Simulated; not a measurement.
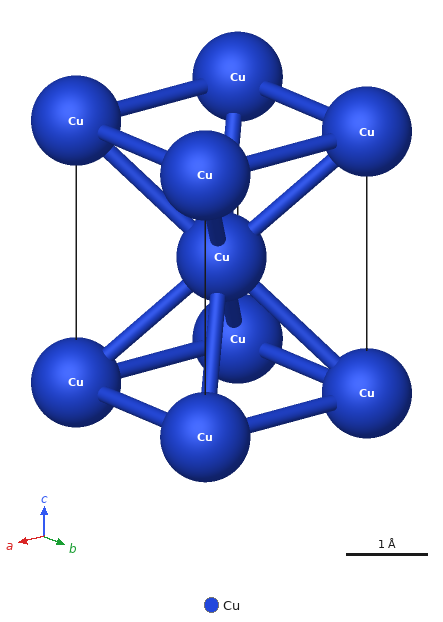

*The input geometry (ball-and-stick view of the cell 2 times as large as that of the calculation, set on its symmetry axes, seen at an oblique angle).*

Near neighbours in the crystal (not all of them lie inside the picture): Cu has 12 Cu at 2.52 to 2.58 Å.

Single-point calculation, with input and output: Cu

The run: single-point calculation of Cu (I4/mmm, 1 atom in the cell). Method and program: DFT PBEsol, scalar-relativistic, plane waves, PAW, no spin polarisation.

The structure derives from an entry of the Crystallography Open Database. It belongs to a series of runs on one base structure; here: strain +0.025 along x and y, -0.025 along z, atoms carried along.

## Log
```
Engine: dft, x86_64-unknown-linux-gnu
Pseudopotentials: kind: paw
Pseudopotential: Cu, paw, valence charge 19, recommended cutoff 420 eV (normal), Cu.paw
Functional definition: PBEsol
  exchange = pbesol_x
  correlation = pbesol_c
Crystal: 1 atoms, lattice volume = 11.587 Å³
Basis set: ecut = 420 eV, 225 PW (Γ), exchange–correlation on 36×36×36 points (8 copies of the dense FFT grid, shifted against one another)
Bands: 14, of which v1, the nominal top of the filled ones, is band 10 counted from 1 (9 counted from 0)
Symmetry: 16 space group operations
Space group: I4/mmm (ITA 139), of the structure as read, at distance tolerance 2.3e-5 Å
k-points: 1639 of 21952
Non-local potential: Cu, projectors of the file, l = 0: 3, l = 1: 2, l = 2: 3, l = 3: 1
PAW form: soft (Blöchl's): semilocal exchange-correlation on the pseudo side does not see the compensation charge
PAW frozen core: Cu, regenerated for the run's functional, and the local potential with it (the file was generated under x = pbe(κ = 0.804, μ = 0.2195149727645171), c = pbe(β = 0.06672455060314922))
PAW one-centre angular grid: Cu, 590 points (default); XC on 64 Gauss nodes
Initial density: superposition of atomic densities (neutral atoms: chi_scale 0, normalization atom), corrected by the library's trained network
Initial wavefunctions: pseudopotential atomic-orbital guess
Functional: x = pbesol(κ = 0.804, μ = 0.12345679012345678), c = pbesol(β = 0.046)
SCF iter   1: F=—  HF=-6588.774537 eV  |F-HF|=—  |Δ(HF+E_count)|=         —  Δρ=2.08e-2  dr2=2.59e-2  ethr=1.77e-3  ⟨swp⟩=5.0  Hψ=113382  notcnv=0
preconditioner: auto → none  [metal: Δε(μ)=0.004 eV  Ē_g=17.155 eV  σ=0.150 eV  W_gap=0.02  n_scr=0 (ndim 8)  ℏωp=36.2 eV  f_vac=0.000  D(μ)=0.30/eV (n_scr^D=0)]
SCF iter   2: F=—  HF=-6588.768472 eV  |F-HF|=—  |Δ(HF+E_count)|=   6.06e-3  Δρ=9.29e-4  dr2=3.85e-5  ethr=1.36e-4  ⟨swp⟩=2.8  Hψ=46323  notcnv=0  defer=247
SCF iter   3: F=—  HF=-6588.768455 eV  |F-HF|=—  |Δ(HF+E_count)|=   1.74e-5  Δρ=9.57e-4  dr2=4.28e-5  ethr=2.02e-7  ⟨swp⟩=2.0  Hψ=38015  notcnv=0  defer=247
SCF iter   4: F=—  HF=-6588.768479 eV  |F-HF|=—  |Δ(HF+E_count)|=   2.41e-5  Δρ=6.87e-5  dr2=2.21e-7  ethr=2.02e-7  ⟨swp⟩=1.0  Hψ=22316  notcnv=0  defer=247
iter 5 did not close the SCF: its close was put off for the readings that it lacked (scf_convergence_deferred on its scf_iter line)
SCF iter   5: F=-6588.768479 eV  HF=-6588.768479 eV  |F-HF|=5.08e-10  |Δ(HF+E_count)|=   2.87e-7  Δρ=2.75e-6  dr2=4.12e-10  ethr=1.16e-9  ⟨swp⟩=2.4  Hψ=35427  notcnv=0  defer=247
SCF iter   6: F=-6588.768479 eV  HF=-6588.768479 eV  |F-HF|=3.18e-11  |Δ(HF+E_count)|=  4.91e-11  Δρ=4.64e-7  dr2=8.19e-12  ethr=2.17e-12  ⟨swp⟩=5.2  Hψ=118083  notcnv=0
SCF 1 converged in 6 iterations: F = -6588.768479 eV  dr2 = 8.19e-12
  greatest PAW one-centre occupation: 1.000 electrons in one spin orbital (limit 2), on the Cu atom at site 0 (counted from 0), in its partial waves of l = 0
SCF converged after 6 iterations
Free energy (F): -6588.768479 eV
Harris-Foulkes:  -6588.768479 eV  (|F-HF|=3.18e-11)
Internal energy: -6588.765207 eV  (E = F + TS)
E sigma→0 (E₀):  -6588.766843 eV
Entropy (-TS):   -0.003272 eV (-3.272 meV/atom)
Fermi energy:    17.008646 eV
--- Per-component energies (eV) ---
  E_band       = -354.358384
  E_kinetic    = 300.306829
  E_local      = -4014.441219  (includes V_loc(G=0)·N_el)
  E_nonlocal   = 391.314191
  E_hartree    = 1766.508495
  E_xc         = -89.169082
  E_vxc        = -115.579772  (∫ρ·V_xc dr)
  E_paw        = -1626.089575  (= ΣΔE_a)
  E_vpaw       = -448.975871  (= ΣTr[D̂ρ^β])
  E_aug_tail   = 0.000249  (compensation charges beyond the density's cutoff)
  E_ewald      = -3317.401297
  E_core_change = 0.206202  (= ΣΔE_core)
  E_smearing   = -0.003272  (= −TS)
  E_closure    = -0.000000  (closes the sum)
  Σ components = -6588.768479   (vs F -6588.768479, Δ=0.00e0)
--- Forces (eV/Å), atoms counted from 1 ---
  atom   1  Cu     0.00000000     0.00000000     0.00000000
  max |Σ_I F_I| component: 7.40e-32 eV/Å
--- Stress (GPa, compression-positive) ---
       -4.550148       0.000000       0.000000
        0.000000      -4.550148       0.000000
        0.000000      -0.000000      -2.050608
  P = ⅓ Tr σ = -3.7170 GPa (-37.170 kbar)
--- Band table (eV; the first three rows and the last of 1639) ---
  k-point 0: bands = ["-95.3039", "-52.7622", "-52.7622", "-52.7598", "7.4040", "13.8584", "13.8584", "14.0997", "14.6725", "14.9167", "39.7867", "42.3311", "42.3311", "42.5409"]
  k-point 1: bands = ["-95.3037", "-52.7634", "-52.7625", "-52.7603", "7.4513", "13.8555", "13.8679", "14.1011", "14.6700", "14.9118", "39.5650", "41.5757", "42.1513", "42.3189"]
  k-point 2: bands = ["-95.3031", "-52.7674", "-52.7633", "-52.7611", "7.5927", "13.8433", "13.8945", "14.1092", "14.6640", "14.8980", "38.5590", "40.7650", "41.7418", "41.9569"]
  k-point 1638: bands = ["-95.2813", "-52.8743", "-52.8148", "-52.8148", "12.0374", "12.4536", "15.3758", "15.5518", "15.5518", "19.1467", "25.1247", "29.3363", "29.3363", "34.0871"]
```

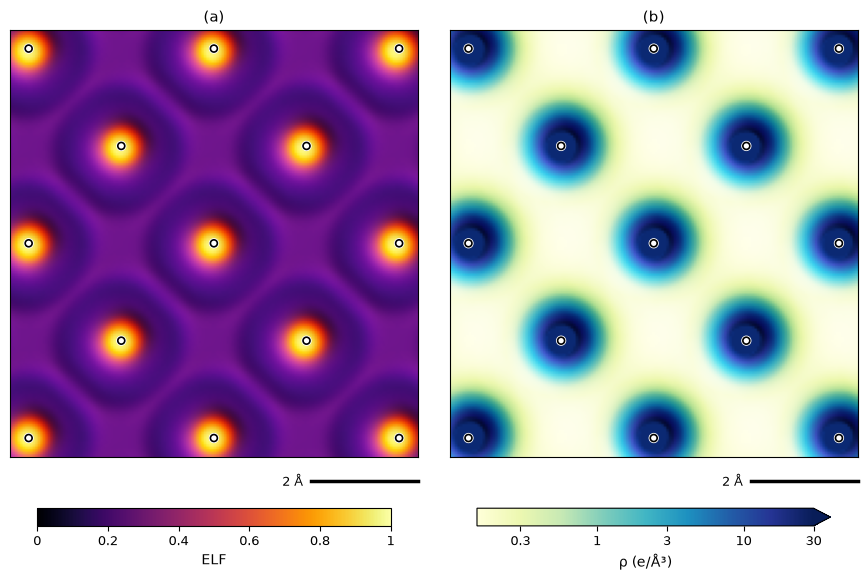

*(a) electron localisation function; (b) valence electron density on the (11̄0) plane of the conventional cell. Circles mark the nuclei in the plane (Cu).*

The section cuts through Cu sites. Cu–Cu (2.52 Å): ρ at the midpoint is about 0.28 e/Å³; the ELF is about 0.20 at the midpoint (no shared electron pair). Away from the nuclei the density in this plane falls to 0.15 e/Å³ at its lowest. The strong features right at Cu lie inside the PAW spheres (semicore, d or f shells) and say nothing about bonding. The plotted fields are those of the smooth pseudo-waves, so they aren't physical inside the PAW spheres.

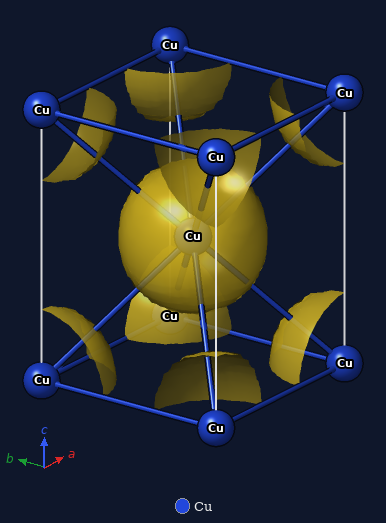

*Isosurface of the valence charge density (pseudo) at 0.6 e/Å³ (yellow), seen at an oblique angle. Sticks mark near contacts. The outline is the cell set on symmetry axes.*

At this value the density breaks into separate islands; it holds about 85 % of the electrons treated as valence (semicore included). It is pinched off along the Cu–Cu (2.52 Å) and Cu–Cu (2.58 Å) contacts. On the grid the lowest density along these lines, outside the cores, is 0.28 e/Å³ (Cu–Cu, 2.52 Å) and 0.26 e/Å³ (Cu–Cu, 2.58 Å).

The run was set up as follows.

## The input
```yaml
crystal:
  lattice:
    - [0.0, 1.826228159, 1.7371438586]
    - [1.826228159, 0.0, 1.7371438586]
    - [1.826228159, 1.826228159, 0.0]
  atoms:
    - { symbol: Cu, position: [0.0, 0.0, 0.0] }
basis:
  ecutwfc: 420
kpoints:
  mp_grid: { grid: [28, 28, 28] }
hamiltonian:
  xc: pbesol
scf:
  occupations: { method: gaussian, width: 0.15 }
output:
  forces: true
  stress: true
  eigenvalues: true
  write_density: true
  write_potential: true
  elf: true
  volumetric_format: npy
```

Launch command:
```bash
dft run input.yaml --threads 2 --pin off --max-ram 5120MiB --backend cpu --events-out ev --progress --plain --runs-dir out
```

## Results in brief

| quantity | value |
| --- | --- |
| outcome | converged |
| space group (tolerance 0.01 Å) | I4/mmm (139) |
| electrons treated | 19 |
| free energy | −6588.7685 eV |
| Fermi energy | 17.009 eV |
| gap on the k-point mesh | none (metallic) |
| pressure | −3.72 GPa |
| largest force (length of the vector) | under 0.001 eV/Å |
| hardware | 2 threads of Intel Xeon @ 2.50GHz (Skylake/Cascade Lake), 192 GiB of memory available, shared host |
| wall time | 15 s (CPU time 28 s) |
| peak memory | 0.62 GiB |
